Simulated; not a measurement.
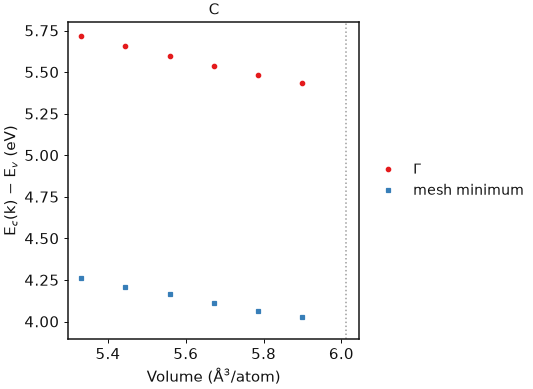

Lowest conduction level at Γ, counted from the valence-band top at Γ, and the lowest one over the whole k mesh (the mesh minimum, which lies off that point). One run is left out (dotted line).

System: diamond-type C, space group Fd-3m, 2 atoms in the primitive cell. The cell is scaled uniformly. Computed with an electronic-structure code: LDA, built-in PAW, no spin polarisation, no spin-orbit coupling, 13×13×13 k mesh, 420 eV cutoff, Fermi-Dirac smearing of 0.05 eV.

| volume | Γ (eV) | mesh minimum (eV) |
| --- | --- | --- |
| 5.33 Å³/atom | 5.72 | 4.26 |
| 5.44 Å³/atom | 5.66 | 4.21 |
| 5.56 Å³/atom | 5.60 | 4.16 |
| 5.67 Å³/atom | 5.54 | 4.11 |
| 5.79 Å³/atom | 5.48 | 4.07 |
| 5.90 Å³/atom | 5.44 | 4.03 |

**Fill in the row for 6.01 Å³/atom.**

Fits through the other points against the logarithm of the volume give 5.38 eV at Γ and 3.98 eV at the mesh minimum (straight lines). The run itself gives 5.38 and 3.98 eV, within 0.01 eV of the estimates.

**What are the deformation potentials dE/d ln V?**

Straight lines against ln V have slopes of −2.8 eV at Γ and −2.3 eV at the mesh minimum.

The PAW data sets were made with another functional. LDA, GGA and most meta-GGA functionals understate gaps. At ambient pressure diamond is metastable; the stable form of carbon is graphite.

Wall-clock times with 2 atoms in the input: LDA single point (6 runs), 0.63 to 0.87 s each; LDA band structure, 1.3 s. They ran on 2 threads of Arm Neoverse N1. Launch command: `dft run input.yaml --threads 2 --pin off --max-ram 5632MiB --backend cpu --events-out ev --progress --plain --runs-dir out`. Each time covers all that its run computed. The hosts were shared with other jobs. The program was a development build.
